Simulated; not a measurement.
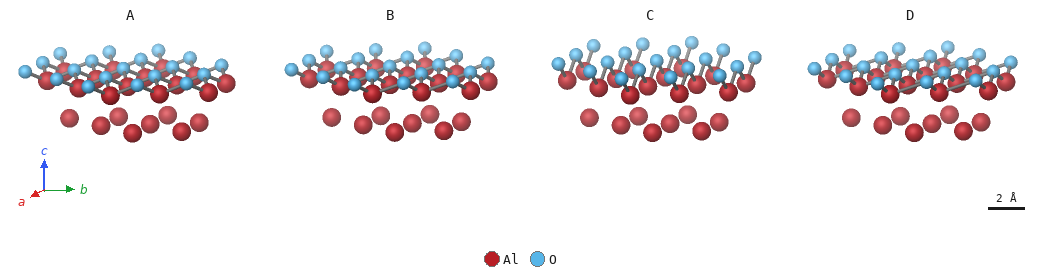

4 geometries from one constrained relaxation of a slab of composition Al$_{8}$O (cut from the P6_3/mmc phase), in shuffled order. A ball-and-stick model of the atoms within 5.8 Å of the atom that moves most (axes of the 3 × 2 repeat of the cell, outlined in the plane, without the vacuum), seen slightly off an axis.

Case: O put at a bridge Al-Al site. The slab is the (0 0 1) face of Al with O on it. 4 atoms are held fixed.

All numbers below come from DFT PBEsol, scalar-relativistic, plane waves, PAW. Settings: plane-wave cutoff 420 eV; k-point mesh 12 × 12 × 1; occupations gaussian; smearing width 0.1 eV; no spin polarisation; dipole correction; atoms relaxed in a fixed cell; force threshold 0.03 eV/Å; at most 70 steps.

### Put them in the order of the run, from the start to the converged end.

C, D, B, A. They are steps 0, 2, 3, 8, at +1.959 eV per cell of the calculation, +0.955 eV per cell of the calculation, +0.368 eV per cell of the calculation relative to the last. Over 7 accepted moves (8 points after the start) the energy falls by 1.959 eV per cell of the calculation. Largest force component: 4.7 eV/Å at the start, 0.015 eV/Å at the end. 1 step only repeated the SCF at the same geometry. The atom that moves furthest is the O atom (0.96 Å at 58° to the normal (−c side)). By element the largest moves are O 0.96 Å, Al 0.03 Å. The cell doesn't change. Some distances before and after: Al–O 2.743 → 1.792 Å, Al–O 1.871 → 1.792 Å. New near contacts form, among them: Al–O (2.74 → 1.79 Å). Among the angles between lasting bonds that change: O–Al–O 98.6° → 104.6°, Al–O–Al 98.6° → 104.6°. The run took 2.4 min on 2 threads of Intel(R) Xeon(R) Processor @ 2.70GHz, with other jobs on the host, peak memory 0.6 GiB.

Limits of the set-up: the periodic images lie only 2.8 Å apart, so the values are limited by the cell's size.
